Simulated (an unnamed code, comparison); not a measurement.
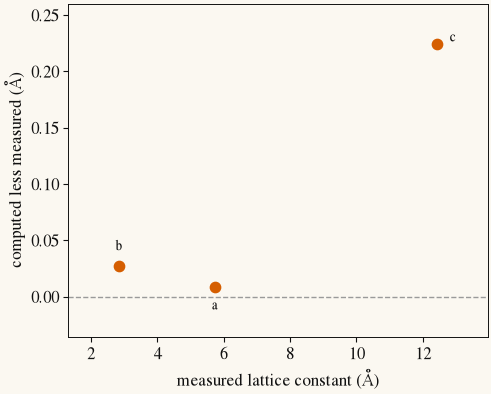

The figure shows the comparison of calculated and measured values of the lattice constant for LiCu₂O₂ (orthorhombic), space group Pnma (No. 62). The deviations are plotted against the measured values.

Calculation (unnamed code): density functional and related methods for the ideal system with static nuclei, beside a published experiment.

measurement temperature 300 K; method PBE; wave cutoff 420 eV; k mesh 6x12x4.

The measurement: synchrotron powder X-ray diffraction; powder.

Question: How well does the calculation follow the measurement?

Answer: The mean deviation, computed less measured, is 0.09 Å and the mean absolute deviation 0.09 Å; every computed value is too high.

Question: Which value is missed most?

Answer: The largest miss is that of c: 12.64 computed against 12.42 Å measured.

Note: about the measurement of a: Room-temperature value; crystals contain about 3% Li2CuO2 impurity; anisotropic line broadening indicates in-plane atomic disorder; same quantity in the same Pnma setting; measured at 300 K, computed for static nuclei at zero temperature; about the measurement of b: Room-temperature value; crystals contain about 3% Li2CuO2 impurity; anisotropic line broadening indicates disorder along the chains; same quantity in the same Pnma setting; measured at 300 K, computed for static nuclei at zero temperature; about the measurement of c: Room-temperature value; crystals contain about 3% Li2CuO2 impurity; anisotropic line broadening indicates in-plane atomic disorder; same quantity in the same Pnma setting; measured at 300 K, computed for static nuclei at zero temperature.

Notes kept with the whole set of runs made for this paper; some concern runs or levels that aren't shown here:
- Runs in an order other than the parallel one start from the cell relaxed with parallel moments.
- Several PBE runs start on purpose from the saved state of the run before and warn of a different spin seed; their moments stay within 0.005 μB of the ground state's.
- Several r2SCAN runs start on purpose from the saved state of the run before and warn of a different spin seed; their moments stay within 0.005 μB of the ground state's.
- the start cell is a database cell that was itself relaxed by computation, not a measured one; it is no yardstick for the cells computed here.

Wall-clock times with 20 atoms in the input, where recorded: PBE cell relaxation, 3.7 min on 8 threads of AMD EPYC 7R43 (Zen 3); r2SCAN cell relaxation, 4.3 min on 8 threads of Intel Xeon Platinum 8488C (Sapphire Rapids). Launch command: `dft run input.yaml --threads 8 --pin off --max-ram 22528MiB --backend cpu --events-out ev --progress --plain --runs-dir out`. This isn't a like-for-like benchmark. The hosts were shared with other jobs. The unnamed code was a development build.
